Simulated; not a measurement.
**Single-point calculation, with input and output: PtSe₂ (part 1 of 2)**

System: PtSe₂ (P-3m1, 6 atoms in the cell).
Method: DFT LDA+U, non-collinear, scalar-relativistic, plane waves, PAW, Ueff = 1 eV on Pt atom 1 d; Ueff = 1 eV on Pt atom 4 d.

The structure derives from an entry of the Crystallography Open Database. It belongs to a series of runs on one base structure; here: canted directions free. Figures and captions count atoms from 1; the log counts them from 0 in places.

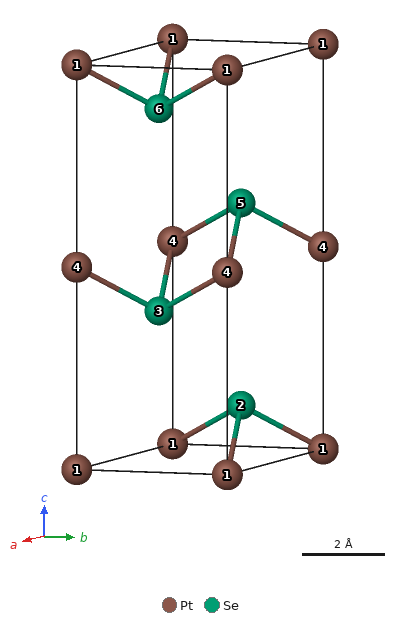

*The structure (ball-and-stick view of the cell of the calculation, seen at an oblique angle; atoms are numbered from 1 in the order of the input).*

Summary:

- outcome: converged
- space group (tolerance 0.01 Å): P-3m1 (164)
- electrons treated: 100
- free energy: −46024.5524 eV
- Fermi energy: 12.915 eV
- gap on the k-point mesh: none (metallic)
- net moment of the cell: 0.00 μB
- integrated absolute moment: 0.00 μB
- pressure: −0.41 GPa
- largest force (length of the vector): 0.211 eV/Å
- hardware: 4 threads of Intel Xeon @ 2.50GHz (Skylake/Cascade Lake), 189 GiB of memory available, shared host
- wall time: 3.3 min (CPU time 8.7 min)
- peak memory: 1.6 GiB

Remarks:

Warnings of the run: starting moments were lost or changed; the typed occupations were not kept.

The input:
```yaml
crystal:
  lattice:
    - [3.72400029, 0.0, 0.0]
    - [-1.86200015, 3.22507886, 0.0]
    - [0.0, 0.0, 10.12399916]
  atoms:
    - { symbol: Pt, position: [0.0, 0.0, 0.0], spin: 4.0, spin_axis: [0.0, 0.0, 1.0] }
    - { symbol: Se, position: [0.3333333333, 0.6666666667, 0.125] }
    - { symbol: Se, position: [0.6666666667, 0.3333333333, 0.375] }
    - { symbol: Pt, position: [0.0, 0.0, 0.5], spin: 4.0, spin_axis: [0.866025, 0.0, -0.5] }
    - { symbol: Se, position: [0.3333333333, 0.6666666667, 0.625] }
    - { symbol: Se, position: [0.6666666667, 0.3333333333, 0.875] }
basis:
  ecutwfc: 420
  ecutrho_ratio: 4
kpoints:
  mp_grid: { grid: [6, 6, 2] }
hamiltonian:
  xc: lda
  hubbard:
    sites:
      - { site: 0, l: d, u_eff: 1.0, starting_ns: [{ occupation_matrix: s0 }] }
      - { site: 3, l: d, u_eff: 1.0, starting_ns: [{ occupation_matrix: s3 }] }
    occupation_matrices:
      s0:
        spinor_matrix:
          - [[0.97, 0.0], [0.0, 0.0], [0.0, 0.0], [0.0, 0.0], [0.0, 0.0], [0.0, 0.0], [0.0, 0.0], [0.0, 0.0], [0.0, 0.0], [0.0, 0.0]]
          - [[0.0, 0.0], [0.97, 0.0], [0.0, 0.0], [0.0, 0.0], [0.0, 0.0], [0.0, 0.0], [0.0, 0.0], [0.0, 0.0], [0.0, 0.0], [0.0, 0.0]]
          - [[0.0, 0.0], [0.0, 0.0], [0.97, 0.0], [0.0, 0.0], [0.0, 0.0], [0.0, 0.0], [0.0, 0.0], [0.0, 0.0], [0.0, 0.0], [0.0, 0.0]]
          - [[0.0, 0.0], [0.0, 0.0], [0.0, 0.0], [0.97, 0.0], [0.0, 0.0], [0.0, 0.0], [0.0, 0.0], [0.0, 0.0], [0.0, 0.0], [0.0, 0.0]]
          - [[0.0, 0.0], [0.0, 0.0], [0.0, 0.0], [0.0, 0.0], [0.97, 0.0], [0.0, 0.0], [0.0, 0.0], [0.0, 0.0], [0.0, 0.0], [0.0, 0.0]]
          - [[0.0, 0.0], [0.0, 0.0], [0.0, 0.0], [0.0, 0.0], [0.0, 0.0], [0.02, 0.0], [0.0, 0.0], [0.0, 0.0], [0.0, 0.0], [0.0, 0.0]]
          - [[0.0, 0.0], [0.0, 0.0], [0.0, 0.0], [0.0, 0.0], [0.0, 0.0], [0.0, 0.0], [0.37703, 0.0], [0.0, 0.0], [0.0, 0.0], [-0.46012, 0.0]]
          - [[0.0, 0.0], [0.0, 0.0], [0.0, 0.0], [0.0, 0.0], [0.0, 0.0], [0.0, 0.0], [0.0, 0.0], [0.02, 0.0], [0.0, 0.0], [0.0, 0.0]]
          - [[0.0, 0.0], [0.0, 0.0], [0.0, 0.0], [0.0, 0.0], [0.0, 0.0], [0.0, 0.0], [0.0, 0.0], [0.0, 0.0], [0.02, 0.0], [0.0, 0.0]]
          - [[0.0, 0.0], [0.0, 0.0], [0.0, 0.0], [0.0, 0.0], [0.0, 0.0], [0.0, 0.0], [-0.46012, 0.0], [0.0, 0.0], [0.0, 0.0], [0.61297, 0.0]]
      s3:
        spinor_matrix:
          - [[0.2575, 0.0], [0.0, 0.0], [0.0, 0.0], [0.0, 0.0], [0.0, 0.0], [0.41136, 0.0], [0.0, 0.0], [0.0, 0.0], [0.0, 0.0], [0.0, 0.0]]
          - [[0.0, 0.0], [0.52527, 0.0], [0.0, 0.0], [0.0, 0.0], [-0.34509, 0.0], [0.0, 0.0], [0.25676, 0.0], [0.0, 0.0], [0.0, 0.0], [0.19924, 0.0]]
          - [[0.0, 0.0], [0.0, 0.0], [0.2575, 0.0], [0.0, 0.0], [0.0, 0.0], [0.0, 0.0], [0.0, 0.0], [0.41136, 0.0], [0.0, 0.0], [0.0, 0.0]]
          - [[0.0, 0.0], [0.0, 0.0], [0.0, 0.0], [0.2575, 0.0], [0.0, 0.0], [0.0, 0.0], [0.0, 0.0], [0.0, 0.0], [0.41136, 0.0], [0.0, 0.0]]
          - [[0.0, 0.0], [-0.34509, 0.0], [0.0, 0.0], [0.0, 0.0], [0.70223, 0.0], [0.0, 0.0], [0.19924, 0.0], [0.0, 0.0], [0.0, 0.0], [0.1546, 0.0]]
          - [[0.41136, 0.0], [0.0, 0.0], [0.0, 0.0], [0.0, 0.0], [0.0, 0.0], [0.7325, 0.0], [0.0, 0.0], [0.0, 0.0], [0.0, 0.0], [0.0, 0.0]]
          - [[0.0, 0.0], [0.25676, 0.0], [0.0, 0.0], [0.0, 0.0], [0.19924, 0.0], [0.0, 0.0], [0.82176, 0.0], [0.0, 0.0], [0.0, 0.0], [-0.11503, 0.0]]
          - [[0.0, 0.0], [0.0, 0.0], [0.41136, 0.0], [0.0, 0.0], [0.0, 0.0], [0.0, 0.0], [0.0, 0.0], [0.7325, 0.0], [0.0, 0.0], [0.0, 0.0]]
          - [[0.0, 0.0], [0.0, 0.0], [0.0, 0.0], [0.41136, 0.0], [0.0, 0.0], [0.0, 0.0], [0.0, 0.0], [0.0, 0.0], [0.7325, 0.0], [0.0, 0.0]]
          - [[0.0, 0.0], [0.19924, 0.0], [0.0, 0.0], [0.0, 0.0], [0.1546, 0.0], [0.0, 0.0], [-0.11503, 0.0], [0.0, 0.0], [0.0, 0.0], [0.88074, 0.0]]
    ns_hold: { iters: 8 }
scf:
  occupations: { method: gaussian, width: 0.05 }
  lower_state_search: "off"
  max_iter: 150
output:
  forces: true
  stress: true
  eigenvalues: true
  populations: true
  hubbard: { sites: [{ site: 0, l: d }, { site: 3, l: d }] }
  write_density: true
  write_potential: true
  elf: true
  volumetric_format: npy
magnetization:
  noncollinear: true
  spin_orbit: false
```

Launch command:
```bash
dft run input.yaml --threads 4 --pin off --max-ram 6144MiB --backend cpu --events-out ev --progress --plain --runs-dir out
```

Output:
```
Pt: projections on atomic orbitals take those of the free atom [Kr 4d10 4f14] 5s2 5p6 5d9 6s1, of charge +0.00 (hamiltonian.pseudopotentials.projection_atoms); the dataset's partial waves leave at most 9.1e-5 of an orbital's norm unspanned inside its sphere
Se: projections on atomic orbitals take those of the free atom [Ar] 3d10 4s2 4p4, of charge +0.00 (hamiltonian.pseudopotentials.projection_atoms); the dataset's partial waves leave at most 2.3e-6 of an orbital's norm unspanned inside its sphere
Engine: dft, x86_64-unknown-linux-gnu
Pseudopotentials: kind: paw
Pseudopotential: Pt, paw, valence charge 18, recommended cutoff 420 eV (normal), Pt.paw
Pseudopotential: Se, paw, valence charge 16, recommended cutoff 420 eV (normal), Se.paw
Functional definition: SPW92
  exchange = slater_x
  correlation = pw_c
Crystal: 6 atoms, lattice volume = 121.591 Å³
Basis set: ecut = 420 eV, 2373 PW (Γ)
Bands: 120, of which v1, the nominal top of the filled ones, is band 100 counted from 1 (99 counted from 0)
Symmetry: 2 space group operations
Magnetic group: BNS 2.4 (UNI 4), of the structure as read, at distance tolerance 5.0e-5 Å
k-points: 40 of 72
Non-local potential: Pt, projectors of the file, l = 0: 3, l = 1: 2, l = 2: 2, l = 3: 1
Non-local potential: Se, projectors of the file, l = 0: 2, l = 1: 2, l = 2: 3, l = 3: 1
PAW form: soft (Blöchl's): semilocal exchange-correlation on the pseudo side does not see the compensation charge
PAW frozen core: Pt, regenerated for the run's functional, and the local potential with it (the file was generated under x = pbe(κ = 0.804, μ = 0.2195149727645171), c = pbe(β = 0.06672455060314922))
PAW frozen core: Se, regenerated for the run's functional, and the local potential with it (the file was generated under x = pbe(κ = 0.804, μ = 0.2195149727645171), c = pbe(β = 0.06672455060314922))
PAW one-centre angular grid: Pt, 590 points (default); XC on 64 Gauss nodes
PAW one-centre angular grid: Se, 590 points (default); XC on 64 Gauss nodes
Initial density: superposition of atomic densities (chi_scale 0.1, normalization cell)
Starting moments: Σ|m| = 8 μB on 2 of 6 sites
Initial wavefunctions: pseudopotential atomic-orbital guess
Functional: x = slater, c = lda
SCF iter   1: F=—  HF=-46020.319294 eV  |F-HF|=—  |Δ(HF+E_count)|=         —  Δρ=1.69e-1  dr2=9.38e0  dr2_m=1.27e1  ethr=3.10e-3  |M|=3.40e-1 ∫|m|=1.91e0 μB  |m|>n=0.0e0 m-floor=0.0e0 τ_xc=9.5e-17  β_m=0.30  ⟨swp⟩=5.8  Hψ=15869  notcnv=0  defer=51
preconditioner: auto → Resta (q_TF=auto, 2.641 Å⁻¹)  ε∞=5.9  [insulator: Δε(μ)=0.051 eV  Ē_g=10.125 eV  σ=0.050 eV  W_gap=0.53  n_scr=38 (ndim 8)  ℏωp=22.3 eV  f_vac=0.017  D(μ)=1.20/eV (n_scr^D=4)  ε∞_Penn≈5.9]
spin=Noncollinear: Resta preconditioning applied to the charge; magnetization (m_x, m_y, m_z) channels mix plain (no charge-response kernel on spin).
SCF iter   2: F=—  HF=-46020.144229 eV  |F-HF|=—  |Δ(HF+E_count)|=   1.75e-1  Δρ=1.25e-1  dr2=9.78e-1  dr2_m=7.01e0  ethr=3.10e-3  |M|=2.11e-1 ∫|m|=1.47e0 μB  |m|>n=0.0e0 m-floor=0.0e0 τ_xc=4.5e-17  β_m=0.30  ⟨swp⟩=2.5  Hψ=7000  notcnv=0  defer=481
preconditioner: auto → Kerker (q_TF=auto, 2.641 Å⁻¹)  [metal: Δε(μ)=0.072 eV  Ē_g=10.204 eV  σ=0.050 eV  W_gap=0.49  n_scr=38 (ndim 8)  ℏωp=22.3 eV  f_vac=0.018  D(μ)=0.94/eV (n_scr^D=2)]
spin=Noncollinear: Kerker preconditioning applied to the charge; magnetization (m_x, m_y, m_z) channels mix plain (no charge-response kernel on spin).
SCF iter   3: F=—  HF=-46020.780984 eV  |F-HF|=—  |Δ(HF+E_count)|=   6.37e-1  Δρ=9.22e-2  dr2=1.91e-1  dr2_m=3.78e0  ethr=9.78e-4  |M|=2.00e-1 ∫|m|=1.18e0 μB  |m|>n=0.0e0 m-floor=0.0e0 τ_xc=2.8e-17  β_m=0.30  ⟨swp⟩=2.0  Hψ=6230  notcnv=0  defer=482
SCF iter   4: F=—  HF=-46021.195263 eV  |F-HF|=—  |Δ(HF+E_count)|=   4.14e-1  Δρ=6.70e-2  dr2=2.12e-2  dr2_m=1.99e0  ethr=1.91e-4  |M|=1.95e-1 ∫|m|=1.02e0 μB  |m|>n=0.0e0 m-floor=0.0e0 τ_xc=1.5e-17  β_m=0.30  ⟨swp⟩=2.5  Hψ=7791  notcnv=0  defer=482
SCF iter   5: F=—  HF=-46021.425530 eV  |F-HF|=—  |Δ(HF+E_count)|=   2.30e-1  Δρ=4.89e-2  dr2=1.10e-2  dr2_m=1.06e0  ethr=2.12e-5  |M|=1.91e-1 ∫|m|=8.94e-1 μB  |m|>n=0.0e0 m-floor=0.0e0 τ_xc=8.5e-18  β_m=0.30  ⟨swp⟩=2.0  Hψ=6475  notcnv=0  defer=482
SCF iter   6: F=—  HF=-46021.551720 eV  |F-HF|=—  |Δ(HF+E_count)|=   1.26e-1  Δρ=3.58e-2  dr2=2.83e-3  dr2_m=5.66e-1  ethr=1.10e-5  |M|=1.87e-1 ∫|m|=8.06e-1 μB  |m|>n=0.0e0 m-floor=0.0e0 τ_xc=5.5e-18  β_m=0.30  ⟨swp⟩=2.0  Hψ=8057  notcnv=0  defer=482
SCF iter   7: F=—  HF=-46021.616853 eV  |F-HF|=—  |Δ(HF+E_count)|=   6.51e-2  Δρ=2.63e-2  dr2=5.36e-4  dr2_m=3.05e-1  ethr=2.83e-6  |M|=1.83e-1 ∫|m|=7.33e-1 μB  |m|>n=0.0e0 m-floor=0.0e0 τ_xc=3.2e-18  β_m=0.30  ⟨swp⟩=2.0  Hψ=8611  notcnv=0  defer=482
Mixer restart at iter 7: flushing history
spin-set hold released at iteration 7 (site moments contracting): the magnetisation degrees of freedom join the quasi-Newton model from the next iteration; the mixer history was flushed
SCF iter   8: F=—  HF=-46021.653458 eV  |F-HF|=—  |Δ(HF+E_count)|=   3.66e-2  Δρ=1.93e-2  dr2=3.63e-4  dr2_m=1.64e-1  ethr=5.36e-7  |M|=1.79e-1 ∫|m|=6.81e-1 μB  |m|>n=0.0e0 m-floor=0.0e0 τ_xc=2.2e-18  β_m=0.65  ⟨swp⟩=2.0  Hψ=8492  notcnv=0  defer=482
SCF iter   9: F=—  HF=-46021.697635 eV  |F-HF|=—  |Δ(HF+E_count)|=   4.42e-2  Δρ=5.92e-4  dr2=9.08e-5  dr2_m=1.58e-4  ethr=3.63e-7  |M|=1.69e-1 ∫|m|=5.27e-1 μB  |m|>n=0.0e0 m-floor=0.0e0 τ_xc=3.7e-19  β_m=0.65  ⟨swp⟩=3.0  Hψ=10164  notcnv=0  defer=482
Mixer restart at iter 9: flushing history
SCF iter  10: F=—  HF=-46021.713374 eV  |F-HF|=—  |Δ(HF+E_count)|=         —  Δρ=6.01e-4  dr2=9.88e-5  dr2_m=1.63e-4  ethr=9.08e-8  |M|=1.69e-1 ∫|m|=5.26e-1 μB  |m|>n=0.0e0 m-floor=0.0e0 τ_xc=3.7e-19  β_m=0.65  ⟨swp⟩=1.0  Hψ=4574  notcnv=0  defer=482
SCF iter  11: F=—  HF=-46024.164919 eV  |F-HF|=—  |Δ(HF+E_count)|=    2.45e0  Δρ=4.70e-3  dr2=2.24e-2  dr2_m=9.97e-3  ethr=9.08e-8  |M|=1.21e-1 ∫|m|=2.83e-1 μB  |m|>n=0.0e0 m-floor=0.0e0 τ_xc=3.4e-19  β_m=0.82  ⟨swp⟩=3.5  Hψ=9765  notcnv=0  defer=482
SCF iter  12: F=—  HF=-46024.552346 eV  |F-HF|=—  |Δ(HF+E_count)|=   3.87e-1  Δρ=3.11e-3  dr2=1.28e-2  dr2_m=3.34e-3  ethr=9.08e-8  |M|=3.95e-2 ∫|m|=6.48e-2 μB  |m|>n=0.0e0 m-floor=0.0e0 τ_xc=5.7e-20  β_m=0.82  ⟨swp⟩=3.0  Hψ=13688  notcnv=0  defer=482
SCF iter  13: F=—  HF=-46024.552036 eV  |F-HF|=—  |Δ(HF+E_count)|=   3.10e-4  Δρ=1.46e-3  dr2=1.31e-3  dr2_m=9.49e-4  ethr=9.08e-8  |M|=3.24e-2 ∫|m|=4.06e-2 μB  |m|>n=0.0e0 m-floor=0.0e0 τ_xc=2.0e-20  β_m=0.89  ⟨swp⟩=3.0  Hψ=12475  notcnv=0  defer=482
SCF iter  14: F=—  HF=-46024.552360 eV  |F-HF|=—  |Δ(HF+E_count)|=   3.24e-4  Δρ=6.09e-4  dr2=1.81e-4  dr2_m=1.70e-4  ethr=9.08e-8  |M|=8.12e-3 ∫|m|=1.40e-2 μB  |m|>n=0.0e0 m-floor=0.0e0 τ_xc=2.7e-21  β_m=0.82  ⟨swp⟩=2.0  Hψ=8349  notcnv=0  defer=482
SCF iter  15: F=—  HF=-46024.552395 eV  |F-HF|=—  |Δ(HF+E_count)|=   3.49e-5  Δρ=9.38e-5  dr2=2.55e-5  dr2_m=4.67e-6  ethr=9.08e-8  |M|=2.54e-3 ∫|m|=3.20e-3 μB  |m|>n=0.0e0 m-floor=0.0e0 τ_xc=1.1e-22  β_m=0.78  ⟨swp⟩=2.0  Hψ=7686  notcnv=0  defer=482
SCF iter  16: F=—  HF=-46024.552392 eV  |F-HF|=—  |Δ(HF+E_count)|=   3.16e-6  Δρ=3.48e-5  dr2=5.05e-6  dr2_m=2.71e-7  ethr=2.55e-8  |M|=4.06e-4 ∫|m|=5.88e-4 μB  |m|>n=0.0e0 m-floor=0.0e0 τ_xc=8.3e-24  β_m=0.87  ⟨swp⟩=2.0  Hψ=7672  notcnv=0  defer=482
SCF iter  17: F=—  HF=-46024.552391 eV  |F-HF|=—  |Δ(HF+E_count)|=   7.33e-7  Δρ=1.25e-5  dr2=6.96e-7  dr2_m=2.43e-8  ethr=5.05e-9  |M|=3.91e-5 ∫|m|=1.65e-4 μB  |m|>n=0.0e0 m-floor=0.0e0 τ_xc=5.8e-25  β_m=0.94  ⟨swp⟩=2.0  Hψ=5762  notcnv=0  defer=482
iter 18 did not close the SCF: its close was put off for a magnetic moment that had not settled (scf_convergence_deferred on its scf_iter line)
SCF iter  18: F=-46024.552391 eV  HF=-46024.552391 eV  |F-HF|=9.42e-9  |Δ(HF+E_count)|=   1.36e-7  Δρ=2.86e-6  dr2=2.56e-8  dr2_m=2.24e-9  ethr=1.00e-10  |M|=1.10e-4 ∫|m|=1.19e-4 μB  |m|>n=0.0e0 m-floor=0.0e0 τ_xc=3.9e-26  β_m=0.97  ⟨swp⟩=11.7  Hψ=31974  notcnv=0
iter 19 did not close the SCF: its close was put off for a magnetic moment that had not settled (scf_convergence_deferred on its scf_iter line)
SCF iter  19: F=-46024.552391 eV  HF=-46024.552391 eV  |F-HF|=4.44e-10  |Δ(HF+E_count)|=   1.59e-9  Δρ=1.12e-6  dr2=2.68e-9  dr2_m=1.27e-10  ethr=2.56e-11  |M|=2.45e-5 ∫|m|=2.68e-5 μB  |m|>n=0.0e0 m-floor=0.0e0 τ_xc=2.6e-27  β_m=0.98  ⟨swp⟩=5.0  Hψ=23606  notcnv=0
SCF iter  20: F=-46024.552391 eV  HF=-46024.552391 eV  |F-HF|=5.82e-11  |Δ(HF+E_count)|=  4.37e-11  Δρ=3.31e-7  dr2=2.61e-10  dr2_m=2.54e-12  ethr=2.68e-12  |M|=2.56e-6 ∫|m|=2.99e-6 μB  |m|>n=0.0e0 m-floor=0.0e0 τ_xc=1.7e-29  ⟨swp⟩=4.2  Hψ=21995  notcnv=0
WARN: the starting moments were not kept: the SCF closed with an absolute magnetisation of 2.9e-6 μB, where they sum to 8 μB in size (2 sites). That is at most 0.1 of that sum. Measured as dr2_m measures the in/out step, that magnetisation stands 6.7e-13 eV from none, at or under the dr2_threshold of 1.0e-7 eV: it is no larger than a step whose dr2_m would equal this threshold. The system may hold no moment; this SCF shows only that its start led to no more than that. To try another start: raise the starting moments (crystal.atoms[].spin, magnetization.per_species, magnetization.initial_magnetization, or on a non-collinear deck that types none of these the spinor_matrix: blocks that start its atoms; where the total moment is fixed, keep their sum and leave initial_magnetization as it is; typed ones take the place of any that the run laid by itself, positive ones on a crystal's lanthanoids without a Hubbard term where scf.initial_density.shell_occupations: [] is typed) or, if the notice of its spin-set hold's release reads "site moments contracting" or "site moments show no strong build", lengthen the hold (scf.mixing.spin_hold: { on: { confirm: 4 } }). Each may lead to a state that holds a moment. A second SCF, from the converged charge density, with the starting moments and any scf.initial_density.shell_occupations laid on it anew, would have followed, and was not run: the deck does not ask for one (magnetization.retry_lost_moments is false, the default). To let it run, set magnetization.retry_lost_moments: true and run the deck again, where that key's refused combinations let it; where memory then withholds it, that run's warning says so.
WARN: hamiltonian.hubbard: on 2 of 2 specified blocks the occupation matrix of this SCF's result fails the test of the specified filling. At site 0 (sites count from 0 in the list of atoms of the cell that this SCF solves) the least filled combination of the orbitals specified full has occupation 0.724, and the fullest combination of the orbitals specified empty has occupation 0.979; the filling counts as kept where the first is at least 0.75 and exceeds the second by more than 0.25. The same holds at site 3. The state of this SCF's result may not hold the specified filling, though these bounds can also misjudge a state that does. This warning does not say which state is lower in energy, or whether the specified filling is a self-consistent state at all; see hamiltonian.hubbard.sites[].starting_ns, Limitations, and scf.initial_density.shell_occupations in the input reference
SCF 1 converged in 20 iterations: F = -46024.552391 eV  dr2 = 2.61e-10
  greatest PAW one-centre occupation: 1.000 electrons in one spin orbital (limit 2), on the Se atom at site 4 (counted from 0), in its partial waves of l = 2
```

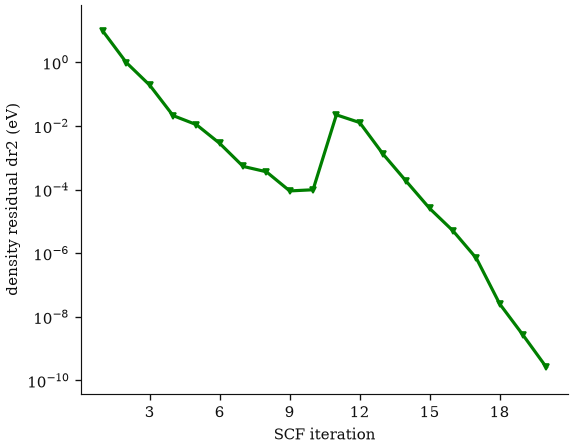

*Convergence of the self-consistent field: density residual dr2 against the SCF iteration.*

The residual comes down, with one marked jump up, by a factor of about 250, at step 11.
